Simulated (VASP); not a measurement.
## Geometry relaxation, with input and output: Ge (part 1 of 3)

Ge (12 atoms in the cell), computed with Kohn-Sham DFT of a periodic cell, r2SCAN, VASP PAW PBE potentials, recommended, no spin polarisation (VASP 6.6.1).

The structure derives from an entry of the Crystallography Open Database.

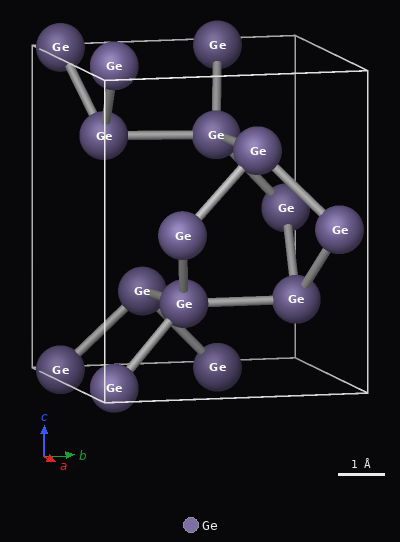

*The input geometry (ball-and-stick view of the cell of the calculation, seen slightly off an axis).*

Results in brief

| quantity | value |
| --- | --- |
| outcome | converged |
| space group (tolerance 0.01 Å) | P4₃2₁2 (96) |
| electrons treated | 168 |
| free energy | −164.3604 eV |
| Fermi energy | 5.043 eV |
| gap on the k-point mesh | 0.72 eV |
| pressure | 0.03 GPa |
| final volume | 250.96 Å³ |
| largest force (length of the vector) at the end | 0.004 eV/Å |
| final cell | a = 5.950 Å, b = 5.950 Å, c = 7.088 Å, α = 90.00°, β = 90.00°, γ = 90.00° |
| hardware | 4 threads of Intel Xeon (Granite Rapids), 64 GiB of memory available, shared host |
| wall time | 24 min (CPU time 1.6 h) |
| peak memory | 0.83 GiB |

INCAR
```
PREC     = Accurate       # precision mode
ENCUT    = 600            # plane-wave cutoff, eV
EDIFF    = 1E-7           # SCF threshold, eV
ISMEAR   = 0              # smearing method
SIGMA    = 0.03           # smearing width, eV
LREAL    = False          # projectors in reciprocal space
LASPH    = True           # aspherical terms in the spheres
NELM     = 80             # most SCF steps
ALGO     = Normal         # electronic algorithm
ISIF     = 3              # what is computed and relaxed
LWAVE    = False          # write WAVECAR
LCHARG   = False          # write CHGCAR
METAGGA  = R2SCAN         # meta-GGA
LMIXTAU  = True         
IBRION   = 2              # ionic algorithm
NSW      = 90             # ionic steps
EDIFFG   = -0.005         # ionic threshold
KPAR     = 4
```

KPOINTS
```
Automatic mesh
0
Gamma
  6 6 4
```

POSCAR
```
Ge                                      
1.0
    5.9494967930     -0.0000000000     -0.0000000000
    0.0000000000      5.9494967930      0.0000000000
   -0.0000000000      0.0000000000      7.0888640164
  Ge            
    12
Direct
     0.0844932347887365    0.0844932347887365    0.0000000000000000
     0.4155067652112637    0.5844932347887366    0.7500000000000000
     0.9155067652112634    0.9155067652112634    0.5000000000000000
     0.5844932347887366    0.4155067652112637    0.2500000000000000
     0.1692790812303699    0.3726016498068841    0.2447284721762895
     0.1273983501931160    0.6692790812303698    0.9947284721762893
     0.8307209187696302    0.6273983501931160    0.7447284721762893
     0.8726016498068840    0.3307209187696301    0.4947284721762896
     0.6692790812303698    0.1273983501931160    0.0052715278237105
     0.6273983501931160    0.8307209187696302    0.2552715278237104
     0.3307209187696301    0.8726016498068840    0.5052715278237107
     0.3726016498068841    0.1692790812303699    0.7552715278237107
```

Run as:
```bash
cat potpaw_PBE.64/Ge_d/POTCAR > POTCAR
mpirun -np 4 vasp_std > vasp.out
```

OSZICAR
```
N       E                     dE             d eps       ncg     rms          rms(c)
DAV:   1     0.247279767245E+04    0.24728E+04   -0.77506E+04  6884   0.533E+03
DAV:   2     0.385708633098E+03   -0.20871E+04   -0.20283E+04  6000   0.132E+03
DAV:   3    -0.106994306104E+03   -0.49270E+03   -0.47651E+03  6024   0.318E+02
DAV:   4    -0.176063818293E+03   -0.69070E+02   -0.65997E+02  6752   0.116E+02
DAV:   5    -0.180092598221E+03   -0.40288E+01   -0.39746E+01  6792   0.298E+01    0.773E+00
DAV:   6    -0.172291829935E+03    0.78008E+01   -0.24942E+00  6656   0.134E+01    0.404E+00
DAV:   7    -0.156490012581E+03    0.15802E+02   -0.28742E+00  6544   0.128E+01    0.151E+00
DAV:   8    -0.160751921530E+03   -0.42619E+01   -0.62993E-01  7620   0.512E+00    0.119E+00
DAV:   9    -0.162543617315E+03   -0.17917E+01   -0.47924E-01  6292   0.222E+00    0.410E-01
DAV:  10    -0.164333100143E+03   -0.17895E+01   -0.93444E-01  8088   0.491E+00    0.345E-01
DAV:  11    -0.164344180155E+03   -0.11080E-01   -0.53463E-02  6936   0.157E+00    0.331E-01
DAV:  12    -0.164344254257E+03   -0.74102E-04   -0.10717E-03  6772   0.209E-01    0.331E-01
DAV:  13    -0.164348870332E+03   -0.46161E-02   -0.34243E-02  9480   0.117E+00    0.318E-01
DAV:  14    -0.164343929674E+03    0.49407E-02   -0.10869E-01  7472   0.202E+00    0.333E-01
DAV:  15    -0.164356600515E+03   -0.12671E-01   -0.15489E-02  6484   0.903E-01    0.494E-01
DAV:  16    -0.164359241773E+03   -0.26413E-02   -0.80605E-03  6868   0.187E+00    0.320E-01
DAV:  17    -0.164358482962E+03    0.75881E-03   -0.41722E-03  6420   0.795E-01    0.190E-01
DAV:  18    -0.164357914904E+03    0.56806E-03   -0.22873E-03  6576   0.333E-01    0.141E-01
DAV:  19    -0.164356936411E+03    0.97849E-03   -0.49747E-04  9256   0.545E-01    0.661E-02
DAV:  20    -0.164358043496E+03   -0.11071E-02   -0.33355E-04  7196   0.480E-01    0.299E-02
DAV:  21    -0.164358044423E+03   -0.92644E-06   -0.35980E-04  6164   0.155E-01    0.312E-02
DAV:  22    -0.164358072764E+03   -0.28342E-04   -0.55307E-06  8368   0.130E-02    0.308E-02
DAV:  23    -0.164358573272E+03   -0.50051E-03   -0.76238E-05  7292   0.835E-02    0.329E-02
DAV:  24    -0.164358923232E+03   -0.34996E-03   -0.15806E-04  7296   0.129E-01    0.378E-02
DAV:  25    -0.164360509495E+03   -0.15863E-02   -0.18503E-03  7172   0.349E-01    0.119E-01
DAV:  26    -0.164360792237E+03   -0.28274E-03   -0.27889E-04  7316   0.230E-01    0.155E-01
DAV:  27    -0.164360737106E+03    0.55131E-04   -0.13070E-04  6312   0.132E-01    0.152E-01
DAV:  28    -0.164360707347E+03    0.29759E-04   -0.17179E-05  7204   0.663E-02    0.142E-01
DAV:  29    -0.164360516760E+03    0.19059E-03   -0.86283E-05  7648   0.974E-02    0.128E-01
DAV:  30    -0.164360231889E+03    0.28487E-03   -0.17762E-03  7920   0.550E-01    0.528E-02
DAV:  31    -0.164360320441E+03   -0.88551E-04   -0.46721E-04  7344   0.163E-01    0.490E-02
DAV:  32    -0.164360343937E+03   -0.23496E-04   -0.28471E-05  9088   0.763E-02    0.466E-02
DAV:  33    -0.164360385549E+03   -0.41612E-04   -0.10414E-05  7036   0.801E-02    0.452E-02
DAV:  34    -0.164360384943E+03    0.60603E-06   -0.43733E-05  7316   0.507E-02    0.398E-02
DAV:  35    -0.164360366870E+03    0.18073E-04   -0.64367E-06  6448   0.612E-02    0.383E-02
DAV:  36    -0.164360354042E+03    0.12828E-04   -0.25581E-06  6176   0.337E-02    0.361E-02
DAV:  37    -0.164360351750E+03    0.22913E-05   -0.24497E-05  8360   0.141E-01    0.279E-02
DAV:  38    -0.164360347200E+03    0.45507E-05   -0.12802E-05  7152   0.542E-02    0.253E-02
DAV:  39    -0.164360348335E+03   -0.11354E-05   -0.74303E-06  6288   0.175E-02    0.248E-02
DAV:  40    -0.164360345390E+03    0.29450E-05   -0.73148E-07  5620   0.440E-02    0.242E-02
DAV:  41    -0.164360336082E+03    0.93077E-05   -0.77999E-06  7504   0.204E-01    0.198E-02
DAV:  42    -0.164360336478E+03   -0.39598E-06   -0.46261E-06  7648   0.151E-01    0.173E-02
DAV:  43    -0.164360340887E+03   -0.44084E-05   -0.24220E-06  7432   0.867E-02    0.167E-02
DAV:  44    -0.164360341045E+03   -0.15829E-06   -0.97138E-06  7592   0.229E-01    0.152E-02
DAV:  45    -0.164360336946E+03    0.40985E-05   -0.55910E-06  7572   0.213E-02    0.128E-02
DAV:  46    -0.164360334521E+03    0.24253E-05   -0.16180E-06  6972   0.111E-02    0.112E-02
DAV:  47    -0.164360332947E+03    0.15743E-05   -0.74973E-07  5692   0.195E-02    0.104E-02
DAV:  48    -0.164360331351E+03    0.15961E-05   -0.15578E-06  6028   0.109E-02    0.895E-03
DAV:  49    -0.164360330965E+03    0.38618E-06   -0.11729E-06  6864   0.280E-02    0.744E-03
DAV:  50    -0.164360330978E+03   -0.13788E-07   -0.65348E-07  5988   0.126E-02
   1 F= -.16436033E+03 E0= -.16436033E+03  d E =-.164360E+03
       N       E                     dE             d eps       ncg     rms          rms(c)
DAV:   1    -0.164360451376E+03   -0.12041E-03   -0.75459E-03  8268   0.439E-01    0.705E-02
DAV:   2    -0.164360391410E+03    0.59966E-04   -0.37820E-04  6696   0.262E-01    0.430E-02
DAV:   3    -0.164360331765E+03    0.59646E-04   -0.11559E-04  7560   0.308E-01    0.699E-03
DAV:   4    -0.164360345174E+03   -0.13409E-04   -0.50030E-05  6296   0.156E-01    0.433E-03
DAV:   5    -0.164360348607E+03   -0.34330E-05   -0.20363E-05  6532   0.304E-02    0.332E-03
DAV:   6    -0.164360350008E+03   -0.14010E-05   -0.20146E-06  7400   0.365E-02    0.128E-03
DAV:   7    -0.164360350303E+03   -0.29511E-06   -0.17343E-06  6188   0.152E-02    0.634E-04
DAV:   8    -0.164360350381E+03   -0.78351E-07   -0.18443E-07  3316   0.562E-03
   2 F= -.16436035E+03 E0= -.16436035E+03  d E =-.194027E-04
```

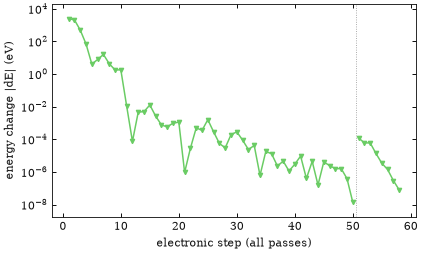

*Convergence of the self-consistent field: energy change |dE| against the electronic step. Each stretch between dotted lines is the SCF of one geometry step of a relaxation.*

The 2 ionic steps take 8 to 50 electronic steps each. The density is held fixed in the first few steps, and dE rises again when its update begins.

Parts of OUTCAR
```
PREC = Accurate
   ENCUT = 600
   EDIFF = 1E-7
   ISMEAR = 0
   LREAL = False
   LASPH = True
   NELM = 80
   ISIF = 3
   METAGGA = R2SCAN
   IBRION = 2
   NSW = 90
   EDIFFG = -0.005

 ion  position               nearest neighbor table
   1  0.084  0.084  0.000-   6 2.48   9 2.48   5 2.49  12 2.49
   2  0.416  0.584  0.750-   7 2.48  12 2.48  11 2.49   6 2.49
   3  0.916  0.916  0.500-   8 2.48  11 2.48  10 2.49   7 2.49
   4  0.584  0.416  0.250-   5 2.48  10 2.48   9 2.49   8 2.49
   5  0.169  0.373  0.245-   4 2.48   1 2.49   6 2.51   8 2.51
   6  0.127  0.669  0.995-   1 2.48   2 2.49   5 2.51   7 2.51
   7  0.831  0.627  0.745-   2 2.48   3 2.49   6 2.51   8 2.51
   8  0.873  0.331  0.495-   3 2.48   4 2.49   5 2.51   7 2.51
   9  0.669  0.127  0.005-   1 2.48   4 2.49  10 2.51  12 2.51
  10  0.627  0.831  0.255-   4 2.48   3 2.49   9 2.51  11 2.51
  11  0.331  0.873  0.505-   3 2.48   2 2.49  10 2.51  12 2.51
  12  0.373  0.169  0.755-   2 2.48   1 2.49   9 2.51  11 2.51

  LATTYP: Found a simple tetragonal cell.
 ALAT       =     5.9494967930
 C/A-ratio  =     1.1915064858

  Lattice vectors:

 A1 = (   5.9494967930,   0.0000000000,   0.0000000000)
 A2 = (   0.0000000000,   5.9494967930,   0.0000000000)
 A3 = (   0.0000000000,   0.0000000000,   7.0888640164)

Analysis of symmetry for initial positions (statically):
=====================================================================
 Subroutine PRICEL returns:
 Original cell was already a primitive cell.

 Routine SETGRP: Setting up the symmetry group for a
 simple tetragonal supercell.

 Subroutine GETGRP returns: Found  8 space group operations
 (whereof  2 operations were pure point group operations)
 out of a pool of 16 trial point group operations.

The static configuration has the point symmetry C_2 .
 The point group associated with its full space group is D_4 .

Analysis of symmetry for dynamics (positions and initial velocities):
=====================================================================
 Subroutine PRICEL returns:
 Original cell was already a primitive cell.

 Routine SETGRP: Setting up the symmetry group for a
 simple tetragonal supercell.

 Subroutine GETGRP returns: Found  8 space group operations
 (whereof  2 operations were pure point group operations)
 out of a pool of 16 trial point group operations.

The dynamic configuration has the point symmetry C_2 .
 The point group associated with its full space group is D_4 .

 Subroutine INISYM returns: Found  8 space group operations
 (whereof  2 operations are pure point group operations),
 and found     1 'primitive' translations

----------------------------------------------------------------------------------------

                                     Primitive cell

  volume of cell :     250.9211

  direct lattice vectors                    reciprocal lattice vectors
     5.949496793  0.000000000  0.000000000     0.168081442  0.000000000  0.000000000
     0.000000000  5.949496793  0.000000000     0.000000000  0.168081442  0.000000000
     0.000000000  0.000000000  7.088864016     0.000000000  0.000000000  0.141066326

  length of vectors
     5.949496793  5.949496793  7.088864016     0.168081442  0.168081442  0.141066326

  position of ions in fractional coordinates (direct lattice)
     0.084493235  0.084493235  0.000000000
     0.415506765  0.584493235  0.750000000
     0.915506765  0.915506765  0.500000000
     0.584493235  0.415506765  0.250000000
     0.169279081  0.372601650  0.244728472
     0.127398350  0.669279081  0.994728472
     0.830720919  0.627398350  0.744728472
     0.872601650  0.330720919  0.494728472
     0.669279081  0.127398350  0.005271528
     0.627398350  0.830720919  0.255271528
     0.330720919  0.872601650  0.505271528
     0.372601650  0.169279081  0.755271528

  ion indices of the primitive-cell ions
   primitive index   ion index
                 1           1
                 2           2
                 3           3
                 4           4
                 5           5
                 6           6
                 7           7
                 8           8
                 9           9
                10          10
                11          11
                12          12

----------------------------------------------------------------------------------------

 KPOINTS: Automatic mesh

Automatic generation of k-mesh.
 Grid dimensions read from file:
 generate k-points for:    6    6    4

 Generating k-lattice:

  Cartesian coordinates                     Fractional coordinates (reciprocal lattice)
     0.028013574  0.000000000  0.000000000     0.166666667  0.000000000  0.000000000
     0.000000000  0.028013574  0.000000000     0.000000000  0.166666667  0.000000000
     0.000000000  0.000000000  0.035266581     0.000000000  0.000000000  0.250000000

  Length of vectors
     0.028013574  0.028013574  0.035266581

  Shift w.r.t. Gamma in fractional coordinates (k-lattice)
     0.000000000  0.000000000  0.000000000

 Subroutine IBZKPT returns following result:
 ===========================================

 Found     30 irreducible k-points:

 Following reciprocal coordinates:
            Coordinates               Weight
  0.000000  0.000000  0.000000      1.000000
  0.166667  0.000000  0.000000      4.000000
  0.333333  0.000000  0.000000      4.000000
  0.500000  0.000000  0.000000      2.000000
  0.166667  0.166667  0.000000      4.000000
  0.333333  0.166667  0.000000      8.000000
  0.500000  0.166667  0.000000      4.000000
  0.333333  0.333333  0.000000      4.000000
  0.500000  0.333333  0.000000      4.000000
  0.500000  0.500000  0.000000      1.000000
  0.000000  0.000000  0.250000      2.000000
  0.166667  0.000000  0.250000      8.000000
  0.333333  0.000000  0.250000      8.000000
  0.500000  0.000000  0.250000      4.000000
  0.166667  0.166667  0.250000      8.000000
  0.333333  0.166667  0.250000     16.000000
  0.500000  0.166667  0.250000      8.000000
  0.333333  0.333333  0.250000      8.000000
  0.500000  0.333333  0.250000      8.000000
  0.500000  0.500000  0.250000      2.000000
  0.000000  0.000000  0.500000      1.000000
  0.166667  0.000000  0.500000      4.000000
  0.333333  0.000000  0.500000      4.000000
  0.500000  0.000000  0.500000      2.000000
 [... further k-points ...]
```
